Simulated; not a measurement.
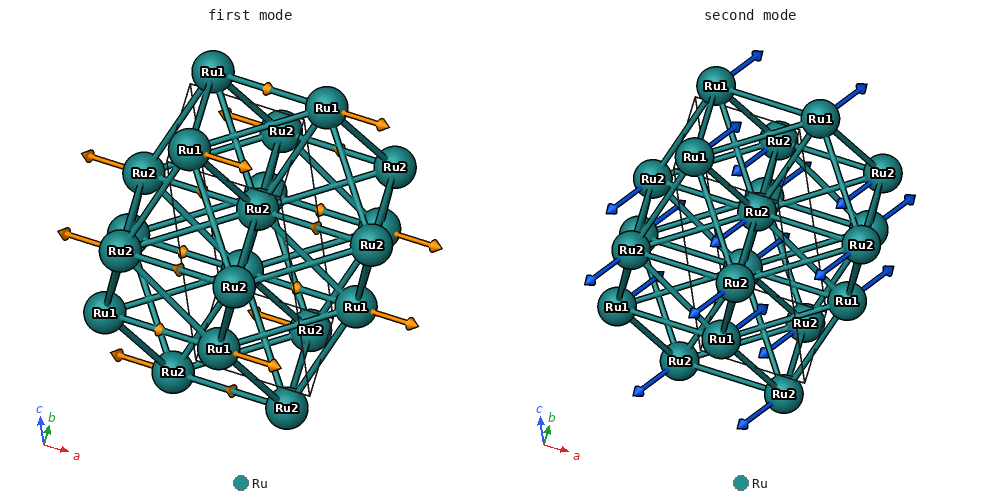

The system is Ru (P6_3/mmc, No. 194; 2 atoms in the cell); the picture shows the reference structure; its two panels give the patterns of the first and the second mode as arrows. The energy is mapped over two normal modes frozen in (zone-centre modes of the 2-atom cell of this scan). Coordinates scanned: (1) amplitude of mode 4 (203 cm⁻¹), largest displacement; (2) amplitude of mode 5 (203 cm⁻¹), largest displacement. Nothing is relaxed (the cell and all other modes fixed). Grid: 7 × 7 points; 28 points were computed and 21 follow by symmetry. Points are written as (first, second). All energies are given in eV per cell relative to the lowest grid point. Theory: DFT LDA, scalar-relativistic, plane waves, PAW. Settings: cutoff 420 eV, k-mesh 21×21×10 in the order of the run's cell vectors, gaussian smearing 0.15 eV, no spin polarisation.

Its coordinates:

```
CELL_PARAMETERS angstrom
2.67406 0.00000 0.00000
-1.33703 2.31580 0.00000
0.00000 0.00000 4.22676
ATOMIC_POSITIONS crystal
Ru 0.33333 0.66667 0.25000
Ru 0.66667 0.33333 0.75000
```

Range: amplitude of mode 4 (203 cm⁻¹), largest displacement from −0.140 to 0.140 Å; amplitude of mode 5 (203 cm⁻¹), largest displacement from −0.140 to 0.140 Å.

Question: What will the energy surface look like?

Answer: The lowest grid point is at (0.000 Å, 0.000 Å). No other kind of well shows on this grid. The highest grid point, (−0.140 Å, 0.140 Å), lies 0.598 eV above the lowest.

```csv
"second ↓, first →",−0.140,−0.093,−0.047,0.000,0.047,0.093,0.140
0.140,0.598,0.428,0.319,0.281,0.319,0.428,0.598
0.093,0.448,0.274,0.166,0.129,0.166,0.274,0.448
0.047,0.344,0.173,0.068,0.033,0.068,0.173,0.344
0.000,0.297,0.134,0.034,0.000,0.034,0.134,0.297
−0.047,0.314,0.160,0.066,0.034,0.066,0.160,0.314
−0.093,0.396,0.255,0.168,0.138,0.168,0.255,0.396
−0.140,0.545,0.418,0.339,0.312,0.339,0.418,0.545
```

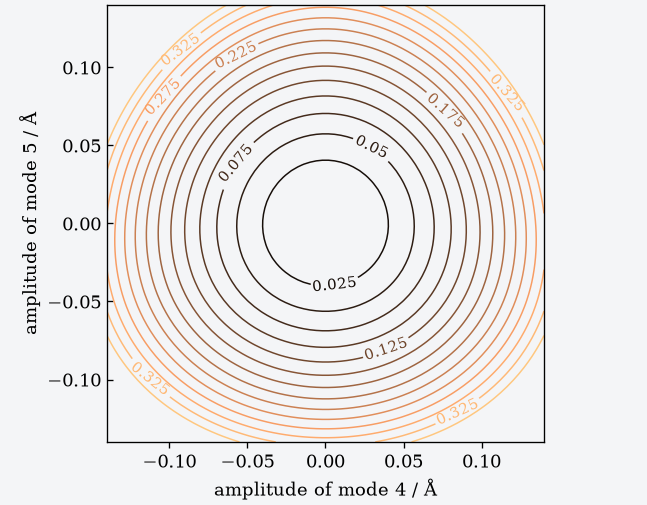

The picture shows contour lines labelled in eV (none above 0.35). Between grid points the surface is interpolated.

Each point was launched as `dft run input.yaml --threads 1 --pin off --max-ram 2048MiB --backend cpu --events-out ev --progress --plain --runs-dir out`. The whole map (28 points run) took 24 min on 1 thread of Arm Neoverse N1, on a shared host.

PAW datasets: the set soft_1.
